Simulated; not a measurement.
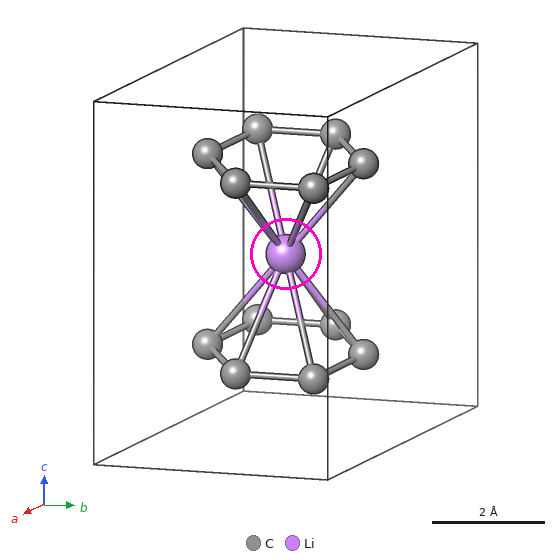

Ball-and-stick drawing of the structure, looking from a general direction. The wireframe shows the supercell. The host is C, in a cell of 12 sites, and the cell is neutral. A ring marks the defect's site.

Question: Where does the cell differ from the host, and how?

Answer: An interstitial lithium atom. It is bonded to twelve C at about 2.4 Å.

The atoms were relaxed in the host's cell with the program, DFT PBE+D3(BJ), scalar-relativistic, plane waves, PAW.

Time and hardware: a run of the PBE+D3(BJ) relaxation behind this took 7.1 s of wall time on 4 threads of Arm Neoverse N1. Shared machine; development build.
